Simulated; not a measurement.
Cell and atoms:

```
CELL_PARAMETERS angstrom
4.35122 0.00000 0.00000
0.00000 2.51218 0.00000
-1.35621 0.00000 4.16244
ATOMIC_POSITIONS crystal
B 0.00044 0.00000 0.00133
N 0.16713 0.50000 0.00137
B 0.50044 0.50000 0.00133
N 0.66713 0.00000 0.00137
```

**Give a crystallographic description of this input.**

The formula is BN. The atoms follow space group Cm (No. 8); the Bravais lattice is base-centred monoclinic. Content of the cell: 2 B, 2 N (Z = 2). Around each B lie three N in a trigonal planar arrangement at 1.45 Å. Each N has three B in a trigonal planar arrangement at 1.45 Å. The contacts within bonding distance build BN layers parallel to (001).

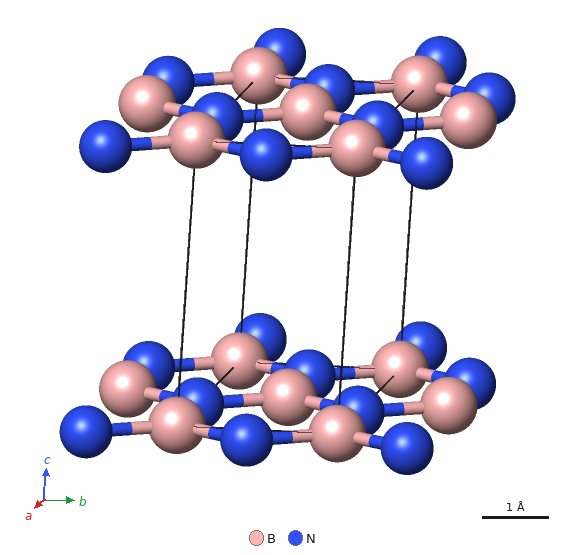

An orthographic ball-and-stick view of the structure, slightly off an axis. The edges of the conventional unit cell are marked. Neighbours across the faces are drawn wherever a bond reaches them. Colours: boron pink, nitrogen blue.

Starting structure: a structure listed in the Materials Project. This is the structure after a relaxation with DFT PBE, scalar-relativistic, plane waves, PAW.

A run of the PBE cell relaxation behind this (8 atoms in its input) took 60 s of wall time on one thread of Arm Neoverse V2, with a peak memory of 0.34 GiB. Launch command: `dft run input.yaml --threads 1 --pin off --max-ram 2560MiB --backend cpu --events-out ev --progress --plain --runs-dir out`. The host was shared, so the time is rough. The program was a development build.
